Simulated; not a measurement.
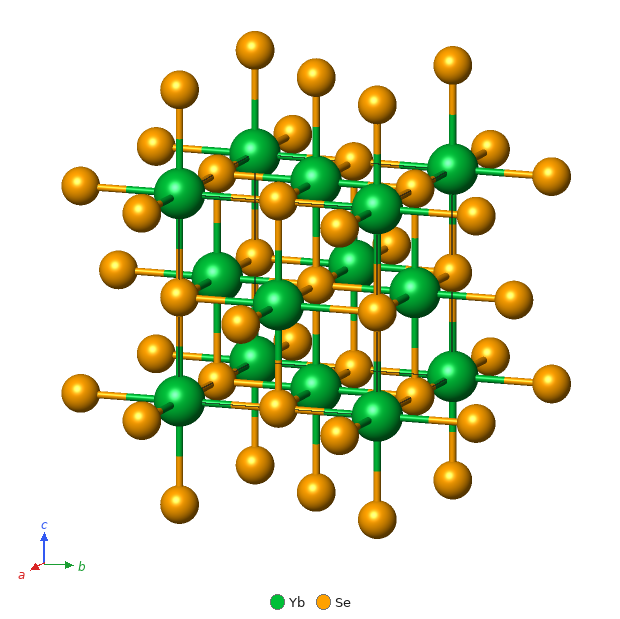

The image is a ball-and-stick drawing of a crystal, viewed slightly off an axis. The lines enclose the conventional unit cell; boundary atoms appear with their images. A few atoms beyond the faces are included.

The lattice constants are a = 5.82 Å, b = 5.82 Å, c = 5.82 Å, α = 90.00°, β = 90.00°, γ = 90.00°.

Bonds shown: Se–Yb up to 3.66 Å (cut-off distances).

The composition is YbSe.

### Which of the Bravais lattices applies?

Face-centred cubic.

### What is the Hermann-Mauguin symbol of the space group?

Fm-3m (No. 225), with Yb on 4a and Se on 4b.

### Which known structure type is this?

Rock salt (NaCl type).

### What does the coordination shell of Se look like?

Each Se has six Yb in an octahedral arrangement at about 2.9 Å.

### Describe the connectivity.

The bonds build a three-dimensional framework.

Where the cell comes from: a structure as deposited in the Crystallography Open Database, scaled to 97.4 % of the listed volume. No relaxation was applied. A calculation with the program used it as input.

Run time: the run behind this (4 atoms in its input) took 2.5 min of wall time on one thread (processor not recorded). The program was a development build.
